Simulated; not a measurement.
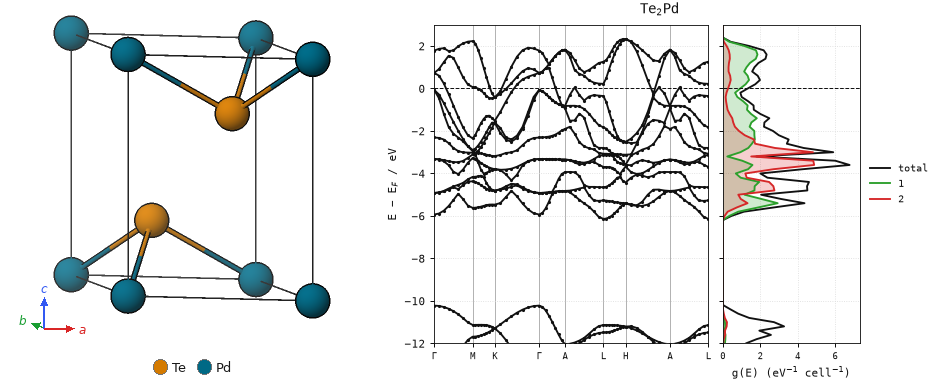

Band structure and density of states, beside the structure. Energies are counted from the Fermi level. The path runs straight from each named point to the next. The partial curves are projected on Löwdin-orthogonalised atomic shells.

Calculation on Te₂Pd, space group P-3m1, 3 atoms in the cell; a = 4.07 Å, b = 4.07 Å, c = 5.23 Å, α = 90.00°, β = 90.00°, γ = 120.00°.

DFT, PBE, PAW with the program's default frozen-core files, scalar-relativistic, no spin polarisation, 12×12×8 k mesh, 420 eV cutoff.

> Assign each number in the legend. The candidates: Pd 4d, Te 5p.

1 is Te 5p; 2 is Pd 4d.

> Is there a gap at the Fermi level?

A metal: 3 bands cross the Fermi level along this path.

Timing: the run behind this (3 atoms in its input) took 38 s of wall time on one thread (processor not recorded). The program was a development build.
